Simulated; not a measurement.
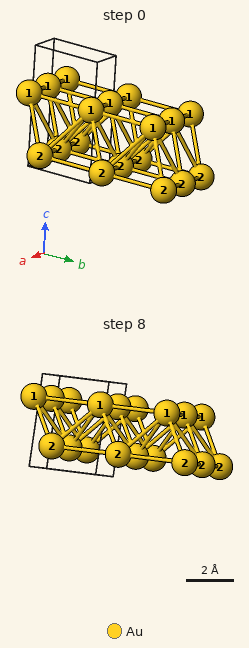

The structure of crystalline Au (set up in P-1) before (top) and after (bottom) a relaxation, at one scale.

A ball-and-stick model of the cell of the calculation, repeated 3 × 3 × 1 with one cell outlined, seen slightly off an axis.

Theory: DFT r2SCAN, scalar-relativistic, plane waves, PAW. (plane-wave cutoff 500 eV; k-point mesh 16 × 16 × 8; occupations gaussian; smearing width 0.1 eV; no spin polarisation; cell and atoms relaxed; force threshold 0.005 eV/Å; at most 80 steps)

Q: Summarise the run.

A: The run was cut off at its time limit before the relaxation converged, so the last structure is only a point on the way. Over 7 accepted moves (8 points after the start) the energy falls by 115 meV per atom. Largest force component: 0.034 eV/Å at the start, 0.02 eV/Å at the end. Pressure: −4.13 GPa at the start and 0.51 GPa at the end. The line search rejected the trial step at point 1 of the run, counted from 0. The largest moves relative to the cell, 0.35 Å, are those of Au1 and Au2. Au1 goes along [−3 −3 1]. Cell: a 2.815 → 2.968 Å (+5.4 %), b 2.820 → 2.958 Å (+4.9 %), c 5.191 → 3.988 Å (−23.2 %), α 103.1° → 88.7°, β 102.7° → 89.4°, γ 90.3° → 89.3°. Volume −10.5 %. Some distances before and after: Au1–Au2 4.443 → 2.868 Å, Au1–Au2 (another image) 3.719 → 2.865 Å, Au1–Au2 (another image) 3.670 → 2.896 Å, Au1–Au2 (another image) 2.736 → 2.932 Å. The space group stays P-1 (No. 2). Cost: 12 min on 1 thread of Intel(R) Xeon(R) Processor @ 2.70GHz (shared host), peak memory 1.2 GiB.
